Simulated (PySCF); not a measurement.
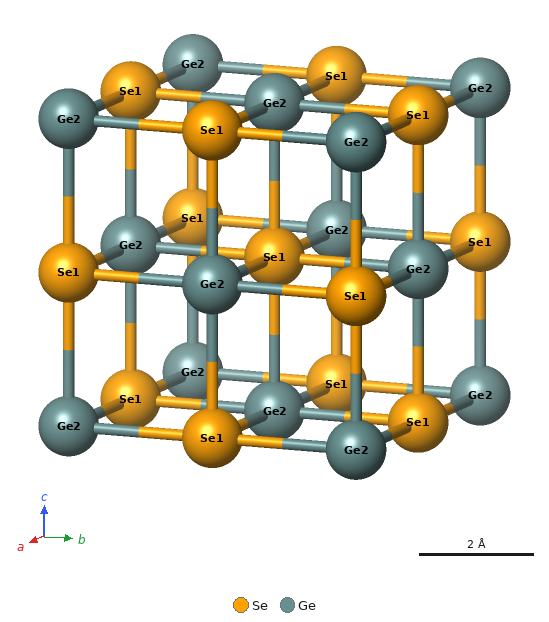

Fig. 1: The structure (ball-and-stick view of the cell 4 times as large as that of the calculation, set on its symmetry axes, seen slightly off an axis; atoms are numbered from 1 in the order of the input).

# Two runs on GeSe

System: GeSe (Fm-3m, 2 atoms in the cell).
Method of the first run: Kohn-Sham DFT of a periodic cell in Gaussian orbitals, PBE, DZVP-MOLOPT-SR/GTH-PBE, no spin polarisation (PySCF 2.14.0).

The structure derives from a Materials Project entry. Its volume is 0.94 times that of the source entry. Text and figures count atoms from 1; the logs count them from 0 in places.

### The input, the first run
```python
import json
import numpy as np
from pyscf.pbc import gto, scf, dft, df

cell = gto.Cell()
cell.a = '''
  0.0000000000    2.7511221876    2.7511221876
  2.7511221876    0.0000000000    2.7511221876
  2.7511221876    2.7511221876    0.0000000000'''
cell.atom = '''
Se   2.7511221876    2.7511221876    2.7511221876
Ge   0.0000000000    0.0000000000    0.0000000000'''
cell.unit = 'A'
cell.basis = {'Ge': 'DZVP-MOLOPT-SR-GTH-q4', 'Se': 'DZVP-MOLOPT-SR-GTH-q6'}
cell.pseudo = {'Ge': 'GTH-PBE-q4', 'Se': 'GTH-PBE-q6'}
cell.ke_cutoff = 80  # hartree
cell.exp_to_discard = 0.05
cell.precision = 1e-08
cell.space_group_symmetry = True
cell.symmorphic = False
cell.max_memory = 4900  # MB
cell.verbose = 4
cell.build()

res = {}
kpts = cell.make_kpts([4, 4, 4], space_group_symmetry=True, time_reversal_symmetry=True)
cell.space_group_symmetry = False  # the mesh holds the operations; no search on the supercells of the integral code
mf = dft.KRKS(cell, kpts, xc='pbe')
mf = mf.multigrid_numint()
mf = mf.smearing(sigma=0.00183747, method='fermi')  # hartree
mf.conv_tol = 1e-07
mf.max_cycle = 60

mf.kernel()
res.update(converged=bool(mf.converged), e_tot=mf.e_tot, nelec=cell.nelectron, nao=cell.nao, mesh=list(map(int, cell.mesh)), a=cell.lattice_vectors().tolist(), coords=cell.atom_coords().tolist(),
           mo_energy=[np.real(x).tolist() for x in mf.mo_energy], mo_occ=[np.real(x).tolist() for x in mf.mo_occ])
res.update(e_free=mf.e_free, e_zero=mf.e_zero)
res.update(kpts=kpts.kpts_scaled_ibz.tolist(), weights=kpts.weights_ibz.tolist())
res['parts'] = {k: float(np.real(v)) for k, v in mf.scf_summary.items() if np.isscalar(v)}
json.dump(res, open('results.json', 'w'))
if not mf.converged:
    raise SystemExit('SCF not converged')

print('levels (eV)')
for i, kp in enumerate(res['kpts'][:40]):
    print('k %7.4f %7.4f %7.4f  ' % tuple(kp), ' '.join('%.3f' % (x * 27.211386) for x in res['mo_energy'][i][:10]))

mf = mf.to_khf()  # unfold to the whole mesh
kpts = mf.kpts
# Mulliken populations
dm, s = np.asarray(mf.make_rdm1()), np.asarray(mf.get_ovlp())
sites = cell.aoslice_by_atom()[:, 2:]
tot = np.einsum('kij,kji->i', dm, s).real / len(kpts)
res['mulliken'] = [cell.atom_charge(i) - tot[a0:a1].sum() for i, (a0, a1) in enumerate(sites)]
print('Mulliken charges', np.round(res['mulliken'], 5))
res['done'] = True
json.dump(res, open('results.json', 'w'))
```

Command:
```bash
OMP_NUM_THREADS=2 python -u run.py > log
```

Hardware: 2 threads of Arm Neoverse V1, 24 GiB of memory available, shared host.

### Output, shortened to warnings, some set-up lines, iterations and results (the first run)
```
k-points in IBZ                         weights
[...]
cycle= 1 E= -13.3459833080616  delta_E= -0.144  |g|= 0.616  |ddm|= 7.26
cycle= 2 E= -13.319975572727  delta_E= 0.026  |g|= 0.809  |ddm|= 4.54
cycle= 3 E= -13.3737184758963  delta_E= -0.0537  |g|= 0.00958  |ddm|= 3.48
cycle= 4 E= -13.3737292110463  delta_E= -1.07e-05  |g|= 0.000245  |ddm|= 0.0323
cycle= 5 E= -13.3737291212153  delta_E= 8.98e-08  |g|= 2.54e-05  |ddm|= 0.00127
    sigma = 0.00183747  Optimized mu = 0.297227614671  entropy = 0.0475872443347
nelec by numeric integration = 9.999999999999972
    Total E(T) = -13.3737291234142  Free energy = -13.3738165635481  E0 = -13.3737728434812
Extra cycle  E= -13.3737291234142  delta_E= -2.2e-09  |g|= 2.96e-05  |ddm|= 0.000135
converged SCF energy = -13.3737291234142
levels (eV)
k  0.0000  0.0000  0.0000   -7.548 2.651 5.384 5.384 5.384 12.219 12.219 12.219 15.061 15.061
k  0.5000  0.5000  0.0000   -5.547 0.474 0.935 3.350 3.350 11.927 13.927 13.927 15.377 19.079
k  0.5000  0.5000  0.5000   -5.905 -2.032 5.575 5.575 7.935 8.245 8.404 8.404 19.216 21.532
k  0.7500  0.5000  0.2500   -5.428 -0.718 1.892 1.892 6.918 9.013 14.118 14.118 17.055 17.055
k  0.7500  0.7500  0.0000   -6.717 0.514 4.203 4.203 5.444 10.358 12.748 12.748 13.298 17.972
k  0.7500  0.7500  0.2500   -5.760 -1.106 2.767 4.133 4.956 11.109 11.252 12.874 15.034 21.081
k  0.7500  0.7500  0.5000   -6.069 -1.029 2.823 5.353 6.745 9.079 9.381 13.153 17.587 18.421
k  0.7500  0.7500  0.7500   -6.913 0.098 5.414 5.414 6.831 9.875 9.875 10.096 16.624 17.043
Mulliken charges [-0.32303  0.32303]
```

The input of the second run differs as follows (lines with − go, lines with + come):
```diff
-  0.0000000000    2.7511221876    2.7511221876
-  2.7511221876    0.0000000000    2.7511221876
-  2.7511221876    2.7511221876    0.0000000000'''
+  0.0000000000    2.8635353580    2.8635353580
+  2.8635353580    0.0000000000    2.8635353580
+  2.8635353580    2.8635353580    0.0000000000'''
-Se   2.7511221876    2.7511221876    2.7511221876
+Se   2.8635353580    2.8635353580    2.8635353580
```

What does this change do to the results?

With the same functional and potentials, the second run lies 24.2 meV per atom lower. The gap on the mesh goes from 0.31 to 0.08 eV. The volume per atom goes from 20.82 to 23.48 Å³. The SCF takes 6 iterations against 5. On the same kind of shared host the second run took about 2.1 times as long.

### Output, shortened to warnings, some set-up lines, iterations and results (the second run)
```
k-points in IBZ                         weights
[...]
cycle= 1 E= -13.3360575108612  delta_E= -0.193  |g|= 0.731  |ddm|= 6.56
cycle= 2 E= -13.2468436657802  delta_E= 0.0892  |g|= 1.22  |ddm|= 6.61
cycle= 3 E= -13.3752799260718  delta_E= -0.128  |g|= 0.0221  |ddm|= 4.86
cycle= 4 E= -13.3753103403941  delta_E= -3.04e-05  |g|= 0.000179  |ddm|= 0.127
cycle= 5 E= -13.3753100812905  delta_E= 2.59e-07  |g|= 3.25e-05  |ddm|= 0.00384
cycle= 6 E= -13.3753100885363  delta_E= -7.25e-09  |g|= 8.47e-06  |ddm|= 0.000142
    sigma = 0.00183747  Optimized mu = 0.234640947044  entropy = 0.155200550176
nelec by numeric integration = 9.999999999999996
    Total E(T) = -13.3753100964705  Free energy = -13.3755952728254  E0 = -13.375452684648
Extra cycle  E= -13.3753100964705  delta_E= -7.93e-09  |g|= 1.29e-05  |ddm|= 0.000123
converged SCF energy = -13.3753100964705
levels (eV)
k  0.0000  0.0000  0.0000   -8.088 0.593 4.190 4.190 4.190 10.278 10.278 10.278 14.172 14.172
k  0.5000  0.5000  0.0000   -6.528 -0.985 0.358 2.451 2.451 11.362 11.670 11.670 12.856 17.417
k  0.5000  0.5000  0.5000   -6.784 -2.862 4.401 4.401 6.345 6.424 7.041 7.041 17.412 19.629
k  0.7500  0.5000  0.2500   -6.440 -1.842 1.203 1.203 5.390 7.437 11.968 11.968 15.789 15.789
k  0.7500  0.7500  0.0000   -7.408 -0.944 3.193 3.193 4.181 8.452 10.740 10.740 12.613 16.464
k  0.7500  0.7500  0.2500   -6.677 -2.117 1.922 3.146 3.690 9.362 9.371 10.713 14.078 19.291
k  0.7500  0.7500  0.5000   -6.902 -2.107 2.021 4.220 5.257 7.558 7.573 11.139 16.250 17.324
k  0.7500  0.7500  0.7500   -7.563 -1.215 4.240 4.240 5.179 8.331 8.338 8.338 15.409 15.973
Mulliken charges [-0.40061  0.40061]
```

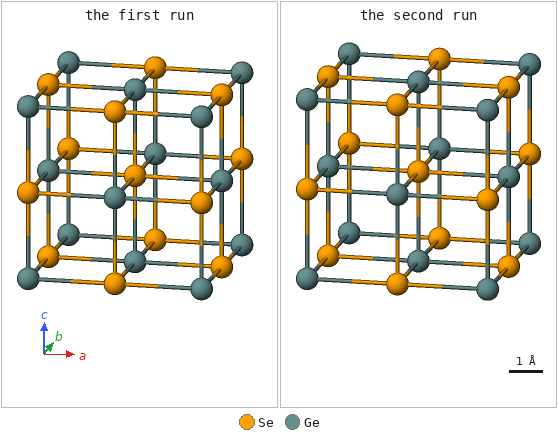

Fig. 2: The two input geometries at one scale (ball-and-stick view of the cell 4 times as large as that of the calculation, set on its symmetry axes, seen slightly off an axis). No atom moves by more than 0.005 Å relative to the cell. The volume changes by +12.8 %, with a = b = c 5.502 → 5.727 Å (+4.1 %). Among the contacts that change: Ge–Se 2.751 → 2.864 Å.

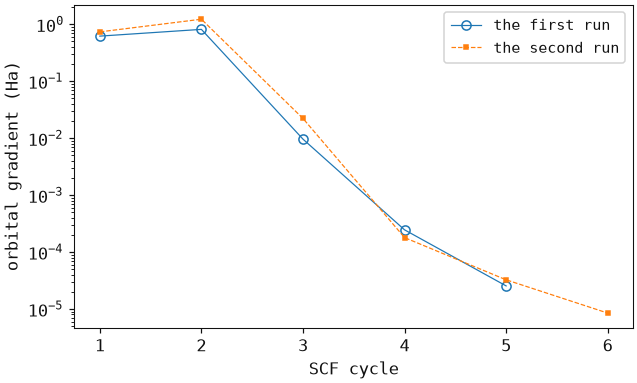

Fig. 3: Convergence of the two runs: orbital gradient against the SCF cycle. The first run takes 5 cycles in all, and the second run takes 6.

### The two runs side by side

```csv
quantity,the first run,the second run
outcome,converged,converged
free energy per atom (eV),−181.9600,−181.9842
"energy per atom, smearing taken to zero (eV)",−181.9594,−181.9823
gap on the mesh (eV),0.31,0.08
volume per atom (Å³),20.82,23.48
SCF iterations,5,6
irreducible k-points,8,8
basis functions,26,26
wall time (shared host),21 s,43 s
```
